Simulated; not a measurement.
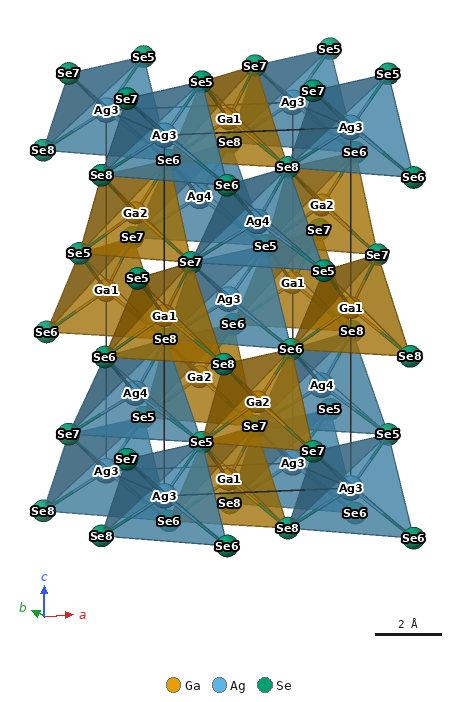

The structure as given in the input (polyhedral view of the cell 2 times as large as that of the calculation, set on its symmetry axes, seen slightly off an axis; polyhedra are completed across the faces of the cell; atoms are numbered from 1 in the order of the input). An atom can appear more than once, as a periodic image.

**GaAgSe₂: a changed input and its effect**

System: GaAgSe₂ (I-42d, 8 atoms in the cell).
Method of run A: DFT, PBE, plane waves, PAW, no spin polarisation.

The structure derives from an entry of the Crystallography Open Database. The geometry comes from this level: PBE. Text and figures count atoms from 1; the logs count them from 0 in places.

Input file, run A:
```yaml
crystal:
  lattice:
    - [-2.9614235803, 2.9614235803, 5.5177054462]
    - [2.9614235803, -2.9614235803, 5.5177054462]
    - [2.9614235803, 2.9614235803, -5.5177054462]
  atoms:
    - { symbol: Ga, position: [0.5, 0.5, 0.0] }
    - { symbol: Ga, position: [0.25, 0.75, 0.5] }
    - { symbol: Ag, position: [0.0, 0.0, 0.0] }
    - { symbol: Ag, position: [0.75, 0.25, 0.5] }
    - { symbol: Se, position: [0.375, 0.4036102288, 0.5286102288] }
    - { symbol: Se, position: [0.5963897712, 0.125, 0.9713897712] }
    - { symbol: Se, position: [0.875, 0.8463897712, 0.4713897712] }
    - { symbol: Se, position: [0.1536102288, 0.625, 0.0286102288] }
kpoints:
  mp_grid: { grid: [6, 6, 6] }
hamiltonian:
  xc: pbe
scf:
  occupations: { method: fixed }
  n_extra_bands: 6
output:
  forces: true
  stress: true
  eigenvalues: true
```

Launched with:
```bash
dft run input.yaml --threads 2 --pin off --max-ram 3686MiB --backend cpu --events-out ev --progress --plain --runs-dir out
```

Hardware: 2 threads of Intel Xeon (Sapphire Rapids), 32 GiB of memory available, shared host.

Output, shortened to warnings, some set-up lines, iterations and results (run A):
```
Basis set: ecut = 420 eV, 3763 PW (Γ), exchange–correlation on 96×96×96 points (8 copies of the dense FFT grid, shifted against one another)
Symmetry: 8 space group operations
k-points: 30 of 216 (time reversal used)
Initial density: superposition of atomic densities (neutral atoms: chi_scale 0, normalization atom), corrected by the library's trained network
[...]
SCF iter   1: F=—  HF=-44626.955649 eV  |F-HF|=—  |Δ(HF+E_count)|=         —  Δρ=6.77e-4  dr2=8.55e-4  ethr=1.77e-3  ⟨swp⟩=5.0  Hψ=6165  notcnv=0  defer=118
SCF iter   2: F=—  HF=-44626.959342 eV  |F-HF|=—  |Δ(HF+E_count)|=   3.69e-3  Δρ=4.04e-4  dr2=2.59e-4  ethr=6.68e-7  ⟨swp⟩=3.0  Hψ=5167  notcnv=0  defer=120
SCF iter   3: F=—  HF=-44626.959449 eV  |F-HF|=—  |Δ(HF+E_count)|=   1.07e-4  Δρ=1.29e-4  dr2=2.34e-5  ethr=2.02e-7  ⟨swp⟩=2.0  Hψ=3188  notcnv=0  defer=120
SCF iter   4: F=—  HF=-44626.959467 eV  |F-HF|=—  |Δ(HF+E_count)|=   1.82e-5  Δρ=4.63e-5  dr2=2.65e-6  ethr=1.83e-8  ⟨swp⟩=2.0  Hψ=3128  notcnv=0  defer=52
SCF iter   5: F=—  HF=-44626.959470 eV  |F-HF|=—  |Δ(HF+E_count)|=   2.66e-6  Δρ=2.38e-5  dr2=8.27e-7  ethr=2.07e-9  ⟨swp⟩=2.0  Hψ=3128  notcnv=0  defer=52
SCF iter   6: F=—  HF=-44626.959471 eV  |F-HF|=—  |Δ(HF+E_count)|=   1.11e-6  Δρ=1.29e-5  dr2=2.87e-7  ethr=6.46e-10  ⟨swp⟩=2.0  Hψ=3759  notcnv=0  defer=52
SCF iter   7: F=-44626.959471 eV  HF=-44626.959471 eV  |F-HF|=2.37e-8  |Δ(HF+E_count)|=   1.01e-7  Δρ=3.91e-6  dr2=3.29e-8  ethr=7.81e-11  ⟨swp⟩=9.8  Hψ=10185  notcnv=0
SCF 1 converged in 7 iterations: F = -44626.959471 eV  dr2 = 3.29e-8
SCF converged after 7 iterations
Free energy (F): -44626.959471 eV
Harris-Foulkes:  -44626.959471 eV  (|F-HF|=2.37e-8)
Internal energy: -44626.959471 eV  (E = F + TS)
E sigma→0 (E₀):  -44626.959471 eV
Fermi energy:    8.248577 eV
--- Per-component energies (eV) ---
  E_band       = -2406.933694
  E_kinetic    = 1763.522789
  E_local      = -20438.126239  (includes V_loc(G=0)·N_el)
  E_nonlocal   = -1367.373946
  E_hartree    = 9695.708424
  E_xc         = -923.683317
  E_vxc        = -977.163534  (∫ρ·V_xc dr)
  E_paw        = -19433.090807  (= ΣΔE_a)
  E_vpaw       = -779.212402  (= ΣTr[D̂ρ^β])
  E_aug_tail   = -0.001918  (compensation charges beyond the density's cutoff)
  E_ewald      = -13923.914457
  E_smearing   = -0.000000  (= −TS)
  E_closure    = -0.000000  (closes the sum)
  Σ components = -44626.959471   (vs F -44626.959471, Δ=0.00e0)
--- Forces (eV/Å), atoms counted from 1 ---
  atom   1  Ga     0.00000000     0.00000000     0.00000000
  atom   2  Ga     0.00000000     0.00000000    -0.00000000
  atom   3  Ag     0.00000000     0.00000000     0.00000000
  atom   4  Ag     0.00000000    -0.00000000     0.00000000
  atom   5  Se    -0.10578681     0.00000000     0.00000000
  atom   6  Se    -0.00000000     0.10578681     0.00000000
  atom   7  Se     0.10578681     0.00000000     0.00000000
  atom   8  Se    -0.00000000    -0.10578681    -0.00000000
  max |Σ_I F_I| component: 2.43e-17 eV/Å
--- Stress (GPa, compression-positive) ---
        3.769030      -0.000000       0.000000
       -0.000000       3.769030      -0.000000
        0.000000       0.000000       3.518920
  P = ⅓ Tr σ = 3.6857 GPa (36.857 kbar)
```

For run B the input was changed thus:
```diff
-    - [-2.9614235803, 2.9614235803, 5.5177054462]
-    - [2.9614235803, -2.9614235803, 5.5177054462]
-    - [2.9614235803, 2.9614235803, -5.5177054462]
+    - [-3.0231375822, 3.0231375822, 5.6326905794]
+    - [3.0231375822, -3.0231375822, 5.6326905794]
+    - [3.0231375822, 3.0231375822, -5.6326905794]
```

Predict how the results change.

With the same functional and potentials, run B lies 16.6 meV per atom lower. The gap on the mesh goes from 0.40 to 0.21 eV. The pressure goes from 3.69 to −0.02 GPa. The largest force goes from 0.106 to 0.003 eV/Å. The volume per atom goes from 24.20 to 25.74 Å³. The cell is scaled evenly with the atoms at fixed fractional positions, so −ΔP/Δ ln V estimates the bulk modulus midway between the two volumes: about 60 GPa. The number of SCF iterations is the same. The plane waves at Γ go from 3763 to 4051.

Output, shortened to warnings, some set-up lines, iterations and results (run B):
```
Basis set: ecut = 420 eV, 4051 PW (Γ), exchange–correlation on 96×96×96 points (8 copies of the dense FFT grid, shifted against one another)
Symmetry: 8 space group operations
k-points: 30 of 216 (time reversal used)
Initial density: superposition of atomic densities (neutral atoms: chi_scale 0, normalization atom), corrected by the library's trained network
[...]
SCF iter   1: F=—  HF=-44627.088760 eV  |F-HF|=—  |Δ(HF+E_count)|=         —  Δρ=7.40e-4  dr2=1.23e-3  ethr=1.77e-3  ⟨swp⟩=4.9  Hψ=6126  notcnv=0  defer=116
SCF iter   2: F=—  HF=-44627.092450 eV  |F-HF|=—  |Δ(HF+E_count)|=   3.69e-3  Δρ=4.30e-4  dr2=3.42e-4  ethr=9.64e-7  ⟨swp⟩=3.0  Hψ=5079  notcnv=0  defer=120
SCF iter   3: F=—  HF=-44627.092580 eV  |F-HF|=—  |Δ(HF+E_count)|=   1.30e-4  Δρ=1.26e-4  dr2=2.18e-5  ethr=2.67e-7  ⟨swp⟩=2.0  Hψ=3189  notcnv=0  defer=119
SCF iter   4: F=—  HF=-44627.092608 eV  |F-HF|=—  |Δ(HF+E_count)|=   2.77e-5  Δρ=5.05e-5  dr2=3.88e-6  ethr=1.70e-8  ⟨swp⟩=2.0  Hψ=3888  notcnv=0  defer=51
SCF iter   5: F=—  HF=-44627.092611 eV  |F-HF|=—  |Δ(HF+E_count)|=   3.54e-6  Δρ=2.70e-5  dr2=1.34e-6  ethr=3.03e-9  ⟨swp⟩=2.0  Hψ=3126  notcnv=0  defer=51
SCF iter   6: F=—  HF=-44627.092614 eV  |F-HF|=—  |Δ(HF+E_count)|=   2.31e-6  Δρ=1.57e-5  dr2=4.68e-7  ethr=1.04e-9  ⟨swp⟩=2.0  Hψ=3129  notcnv=0  defer=51
SCF iter   7: F=-44627.092614 eV  HF=-44627.092614 eV  |F-HF|=4.93e-8  |Δ(HF+E_count)|=   2.38e-7  Δρ=4.46e-6  dr2=5.39e-8  ethr=7.81e-11  ⟨swp⟩=8.7  Hψ=10523  notcnv=0
SCF 1 converged in 7 iterations: F = -44627.092614 eV  dr2 = 5.39e-8
SCF converged after 7 iterations
Free energy (F): -44627.092614 eV
Harris-Foulkes:  -44627.092614 eV  (|F-HF|=4.93e-8)
Internal energy: -44627.092614 eV  (E = F + TS)
E sigma→0 (E₀):  -44627.092614 eV
Fermi energy:    7.350450 eV
--- Per-component energies (eV) ---
  E_band       = -2498.983771
  E_kinetic    = 1757.543323
  E_local      = -20911.843906  (includes V_loc(G=0)·N_el)
  E_nonlocal   = -1366.363903
  E_hartree    = 9888.151523
  E_xc         = -920.420696
  E_vxc        = -972.703621  (∫ρ·V_xc dr)
  E_paw        = -19434.483820  (= ΣΔE_a)
  E_vpaw       = -781.927288  (= ΣTr[D̂ρ^β])
  E_aug_tail   = -0.001955  (compensation charges beyond the density's cutoff)
  E_ewald      = -13639.673181
  E_smearing   = -0.000000  (= −TS)
  E_closure    = 0.000000  (closes the sum)
  Σ components = -44627.092614   (vs F -44627.092614, Δ=0.00e0)
--- Forces (eV/Å), atoms counted from 1 ---
  atom   1  Ga     0.00000000    -0.00000000    -0.00000000
  atom   2  Ga     0.00000000    -0.00000000    -0.00000000
  atom   3  Ag     0.00000000     0.00000000     0.00000000
  atom   4  Ag     0.00000000    -0.00000000     0.00000000
  atom   5  Se     0.00251526     0.00000000     0.00000000
  atom   6  Se    -0.00000000    -0.00251526     0.00000000
  atom   7  Se    -0.00251526     0.00000000    -0.00000000
  atom   8  Se    -0.00000000     0.00251526    -0.00000000
  max |Σ_I F_I| component: 2.69e-17 eV/Å
--- Stress (GPa, compression-positive) ---
       -0.019114       0.000000       0.000000
       -0.000000      -0.019114       0.000000
        0.000000       0.000000      -0.014667
  P = ⅓ Tr σ = -0.0176 GPa (-0.176 kbar)
```

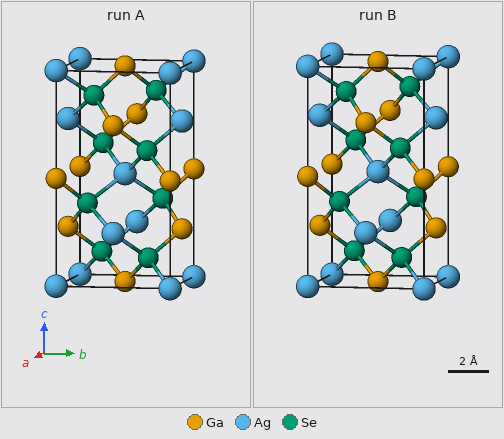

The two input geometries at one scale (ball-and-stick view of the cell 2 times as large as that of the calculation, set on its symmetry axes, seen slightly off an axis). No atom moves by more than 0.005 Å relative to the cell. The drawn cell changes as follows: a = b 5.923 → 6.046 Å (+2.1 %), c 11.035 → 11.265 Å (+2.1 %); the volume changes by +6.4 %. Among the contacts that change: Ag–Se 2.611 → 2.666 Å, Ga–Se 2.411 → 2.462 Å.

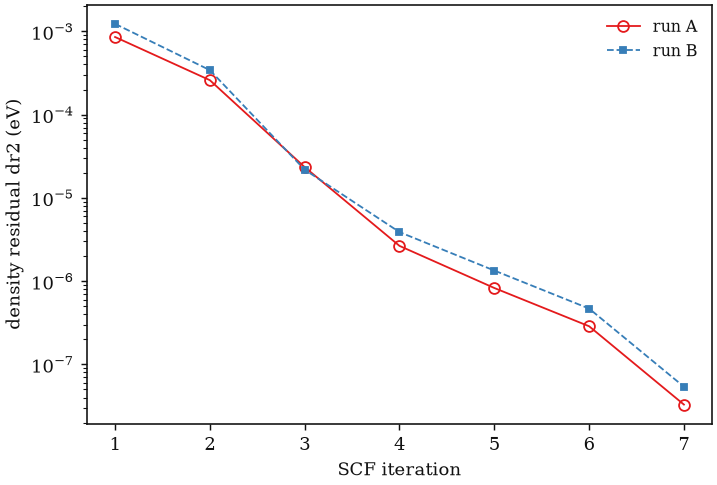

Convergence of the two runs: density residual dr2 against the SCF iteration. Run A takes 7 iterations in all, and run B takes 7.

The two runs side by side:

| quantity | run A | run B |
| --- | --- | --- |
| outcome | converged | converged |
| free energy per atom (eV) | −5578.3699 | −5578.3866 |
| gap on the mesh (eV) | 0.40 | 0.21 |
| pressure (GPa) | 3.69 | −0.02 |
| volume per atom (Å³) | 24.20 | 25.74 |
| largest force (eV/Å) | 0.106 | 0.003 |
| SCF iterations | 7 | 7 |
| irreducible k-points | 30 | 30 |
| plane waves at Γ | 3763 | 4051 |
| wall time (shared host) | 14 s | 15 s |
